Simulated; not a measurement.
Crystal: TaGa3, a calculation's input that goes back to an entry of the Crystallography Open Database (an earlier step may have relaxed or displaced it).

```cif
data_structure
_symmetry_space_group_name_H-M 'P 1'
_symmetry_Int_Tables_number 1
_cell_length_a 3.7960
_cell_length_b 3.7960
_cell_length_c 8.7040
_cell_angle_alpha 90.000
_cell_angle_beta 90.000
_cell_angle_gamma 90.000
_cell_volume 125.42
loop_
_atom_site_label
_atom_site_type_symbol
_atom_site_fract_x
_atom_site_fract_y
_atom_site_fract_z
_atom_site_occupancy
Ta1 Ta 0.00000 0.00000 0.00000 1
Ga1 Ga 0.00000 0.50000 0.25000 1
Ga2 Ga 0.50000 0.00000 0.25000 1
Ga3 Ga 0.50000 0.50000 0.00000 1
Ta2 Ta 0.50000 0.50000 0.50000 1
Ga4 Ga 0.50000 0.00000 0.75000 1
Ga5 Ga 0.00000 0.50000 0.75000 1
Ga6 Ga 0.00000 0.00000 0.50000 1
```

### What does its first Brillouin zone look like, and which path through it is standard?

It has a body-centred tetragonal lattice (tI; extended symbol tI2). The zone is a truncated octahedron in its combinatorial type: 14 faces (6 with 4 edges, 8 with 6 edges), 36 edges, 24 vertices. Path: Γ–X–P–N–Γ–M–S | S₀–Γ | X–R | G–M.

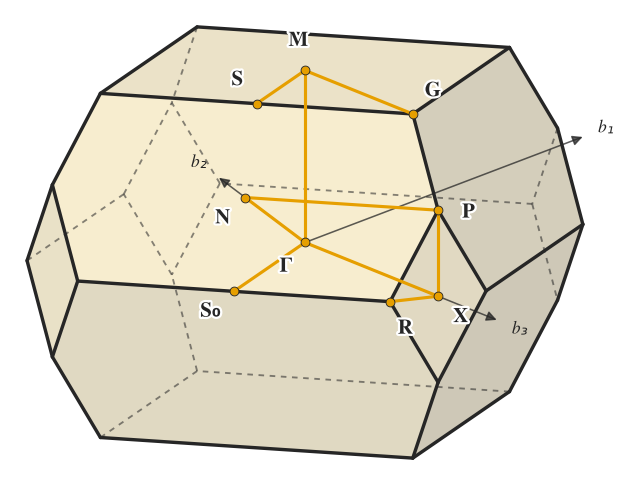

Labels and path follow the convention of Hinuma et al. (2017), as computed by seekpath; the arrows show the directions of the reciprocal primitive vectors b₁, b₂, b₃, in which coordinates are given; lengths include the factor 2π.

```tsv
point	k₁	k₂	k₃	length of k (1/Å)
Γ	0	0	0	0.000
M	1/2	1/2	−1/2	0.722
X	0	0	1/2	1.170
P	1/4	1/4	1/4	1.225
N	0	1/2	0	0.903
S₀	−0.298	0.298	0.298	0.985
S	0.298	0.702	−0.298	0.985
R	−0.095	0.095	1/2	1.191
G	1/2	1/2	−0.095	1.191
```

Run time: the PBEsol single point behind this (4 atoms in its input) took 24 s (wall time) on 2 threads (processor not recorded). The program was a development build.
